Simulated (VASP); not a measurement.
**Energy of MoS$_{2}$ along an even scaling of the cell**

System: MoS$_{2}$ (P-3m1, 3 atoms in the cell).
Method: Kohn-Sham DFT of a periodic cell, PBEsol, VASP PAW PBE potentials, recommended, no spin polarisation (VASP 6.6.1).

The 7 runs differ only in the geometry, by an even scaling of the cell at fixed fractional positions. The structure derives from a Materials Project entry.

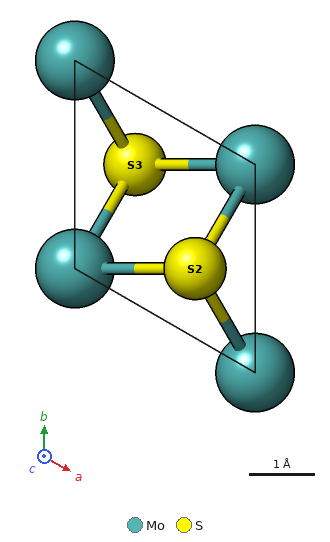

Figure 1. The structure of run 4 (ball-and-stick view of the cell of the calculation, along the c axis; atoms are numbered from 1 in the order of the input). An atom can appear more than once, as a periodic image.

**INCAR of run 4**
```
SYSTEM = MoS2
PREC     = Accurate       ! precision mode
ENCUT    = 520            ! plane-wave cutoff, eV
EDIFF    = 1E-7           ! SCF threshold, eV
ISMEAR   = -1             ! smearing method
SIGMA    = 0.05           ! smearing width, eV
LREAL    = .False.        ! projectors in reciprocal space
LASPH    = .True.         ! aspherical terms in the spheres
NELM     = 80             ! most SCF steps
ALGO     = Normal         ! electronic algorithm
ISIF     = 2              ! what is computed and relaxed
LWAVE    = .False.        ! write WAVECAR
LCHARG   = .False.        ! write CHGCAR
GGA      = PS             ! functional
NBANDS   = 20             ! bands
```

**KPOINTS of run 4**
```
regular mesh
0
Gamma
  9 9 4
  0 0 0
```

**POSCAR of run 4**
```
MoS2
1.0
    3.2274645616      0.0000000000      0.0000000000
   -1.6137322808      2.7950663001      0.0000000000
    0.0000000000      0.0000000000      6.3124734200
Mo S
1 2
Direct
    0.0000000000      0.0000000000      0.5000000000
    0.6666666667      0.3333333333      0.7446806800
    0.3333333333      0.6666666667      0.2553193200
```

Command:
```bash
cat potpaw_PBE.64/Mo_sv/POTCAR potpaw_PBE.64/S/POTCAR > POTCAR
mpirun -np 1 vasp_std > vasp.out
```

Run 3 differs from it as follows:
```diff
-    3.2274645616      0.0000000000      0.0000000000
-   -1.6137322808      2.7950663001      0.0000000000
-    0.0000000000      0.0000000000      6.3124734200
+    3.2058030729      0.0000000000      0.0000000000
+   -1.6029015365      2.7763069006      0.0000000000
+    0.0000000000      0.0000000000      6.2701065500
```

**Results, with one run withheld**

| run | volume per atom (Å³) | free energy per atom, from the lowest run given (meV) | pressure (GPa) |
| --- | --- | --- | --- |
| 1 | 17.843 | 9.29 | 5.55 |
| 2 | 18.222 | 0.00 | 2.21 |
| 3 | 18.602 | ? | ? |
| 4 | 18.982 | 3.09 | −3.44 |
| 5 | 19.361 | 13.98 | −5.83 |
| 6 | 19.741 | 30.22 | −7.96 |
| 7 | 20.120 | 51.26 | −9.87 |

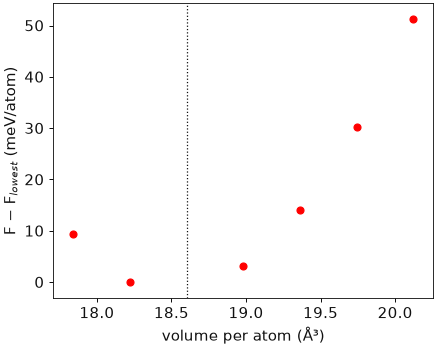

Figure 2. Free energy per atom of the runs given; the dotted line marks run 3.

Fit the runs given and predict run 3.

A cubic polynomial in V^(−2/3) (the Birch–Murnaghan form), fitted to the 6 runs given, misses them by at most 0.02 meV per atom. With x = V^(−2/3) − 0.14036 Å⁻², it reads F = 3.8495 − 4579 x + 8.9023e+05 x² + 1.3768e+06 x³ (meV per atom). At run 3 it gives −1.81 meV per atom, and the run itself gives −1.80. The slope of the fit gives a pressure −dF/dV of −0.70 GPa there, and the run prints −0.77 GPa. The two needn't agree exactly: the fit is approximate, and the printed stress carries an error of its own. The fit has its minimum at 18.509 Å³ per atom, where V d²F/dV² gives 142 GPa. Cell shape and fractional positions are held, so this is the stiffness under even scaling; the relaxed bulk modulus wasn't computed and can be far lower in a crystal of layers, chains or molecules like this one.

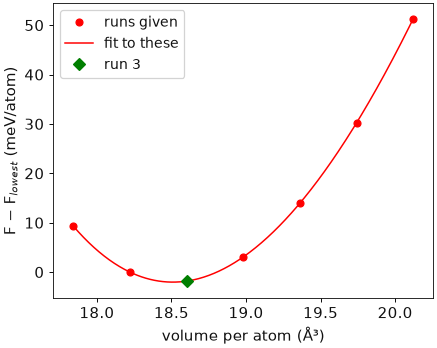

Figure 3. The fit and the withheld run.

**OSZICAR and lines of OUTCAR (run 3)**
```
N       E                     dE             d eps       ncg     rms          rms(c)
DAV:   1     0.184588835015E+03    0.18459E+03   -0.15061E+04  1848   0.122E+03
DAV:   2    -0.169773285136E+02   -0.20157E+03   -0.19661E+03  2096   0.311E+02
DAV:   3    -0.240950786879E+02   -0.71178E+01   -0.70450E+01  2172   0.554E+01
DAV:   4    -0.241738815581E+02   -0.78803E-01   -0.78724E-01  2112   0.614E+00
DAV:   5    -0.241751066657E+02   -0.12251E-02   -0.12250E-02  2148   0.744E-01    0.245E+01
DAV:   6    -0.230986614960E+02    0.10764E+01   -0.14116E+01  1788   0.206E+01    0.924E+00
DAV:   7    -0.227503977821E+02    0.34826E+00   -0.59076E+00  1792   0.127E+01    0.618E+00
DAV:   8    -0.225906802003E+02    0.15972E+00   -0.82810E-01  1896   0.500E+00    0.173E+00
DAV:   9    -0.225916664005E+02   -0.98620E-03   -0.30121E-02  2032   0.104E+00    0.615E-01
DAV:  10    -0.225902999162E+02    0.13665E-02   -0.13656E-02  1916   0.734E-01    0.143E-01
DAV:  11    -0.225902082648E+02    0.91651E-04   -0.91273E-04  1968   0.198E-01    0.515E-02
DAV:  12    -0.225901876081E+02    0.20657E-04   -0.62624E-05  1956   0.516E-02    0.209E-02
DAV:  13    -0.225901984852E+02   -0.10877E-04   -0.25524E-05  1820   0.281E-02    0.888E-03
DAV:  14    -0.225901984017E+02    0.83513E-07   -0.27001E-06  2080   0.974E-03    0.276E-03
DAV:  15    -0.225901984923E+02   -0.90575E-07   -0.38499E-07  1880   0.348E-03
   1 F= -.22590198E+02 E0= -.22586003E+02  d E =-.839040E-02
[... from OUTCAR:]
  free energy    TOTEN  =       -22.59019849 eV
  energy without entropy =      -22.58180809  energy(sigma->0) =      -22.58600329
 E-fermi :   7.0808     XC(G=0): -10.7237     alpha+bet :-12.9338
  free  energy   TOTEN  =       -22.5901984923 eV
  energy  without entropy=      -22.5818080873  energy(sigma->0) =      -22.58600329
```

Wall times with 3 atoms in the input: PBEsol equation of state (6 runs), 31 to 36 s each; PBEsol single point, 42 s. They ran on one MPI rank of Intel Xeon Platinum 8488C (Sapphire Rapids). This isn't a like-for-like benchmark. The hosts were shared, so the times are rough.
